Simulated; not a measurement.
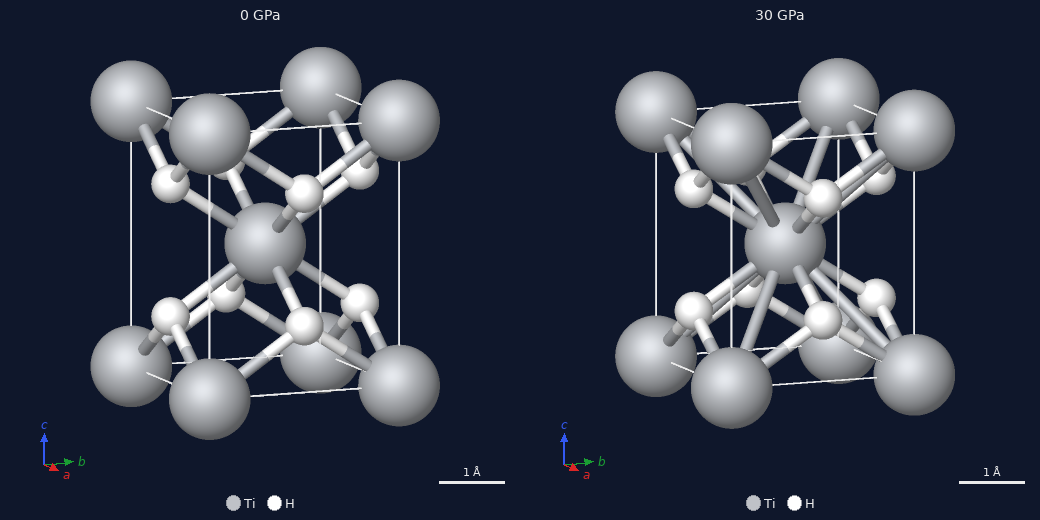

TiH₂, space group I4/mmm (No. 139), relaxed (cell and atoms) under a series of hydrostatic pressures; the conventional cell is drawn at the lowest and the highest, to one scale (sticks follow a distance rule). The start was a structure as deposited in the Crystallography Open Database.

Alike in all runs: unnamed code; functional r2SCAN; potentials built-in PAW; cutoff 500 eV; k mesh 12 × 12 × 12 on the run's cell of 3 atoms; occupations fermi-dirac, width 0.05 eV; no spin polarisation; no spin-orbit coupling.

| pressure (GPa) | volume (Å³/atom) | a (Å) | c (Å) |
| --- | --- | --- | --- |
| 0.0 | 7.104 | 3.190 | 4.189 |
| 2.0 | 7.010 | 3.179 | 4.161 |
| 5.0 | 6.880 | 3.164 | 4.123 |
| 10.0 | ? | ? | ? |
| 20.0 | 6.359 | 3.107 | 3.952 |
| 30.0 | 6.093 | 3.077 | 3.861 |

### Fit a third-order Birch-Murnaghan equation to the rows given and use it to fill in the volume that is left out.

The fit gives V0 = 7.10 Å³/atom, B0 = 147 GPa and B0′ = 3.7, which puts the volume at 10.0 GPa at 6.68 Å³/atom. The run gave volume 6.685 Å³/atom; a 3.143 Å; c 4.060 Å.

### Which axis yields most up to 30 GPa?

The c axis: a −3.5 %, c −7.8 %, against −14.2 % in volume.

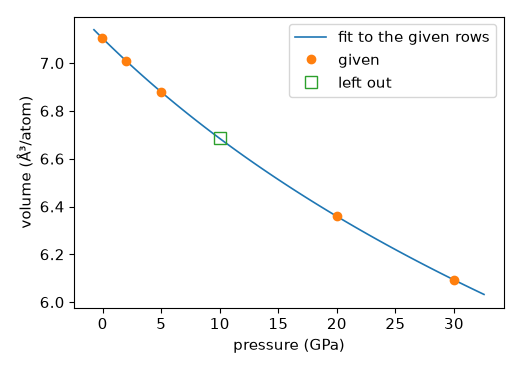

Volume against pressure, with the fit. The structure was kept in its own symmetry, so a change to another phase within this range wouldn't be seen.

Caveat: the plane-wave basis is chosen anew once the cell has moved, so the energies of steps on either side of that aren't comparable; the PAW data sets were made with another functional, which shifts forces and pressure a little.

Timing: 6 timed runs behind this (r2SCAN cell relaxation; inputs of 3 atoms) took 14 to 23 s of wall time each (median 19 s), on 2 threads of Arm Neoverse V2. Launch command: `dft run input.yaml --threads 2 --pin off --max-ram 5632MiB --backend cpu --events-out ev --progress --plain --runs-dir out`. The hosts were shared, and the program was a development build.
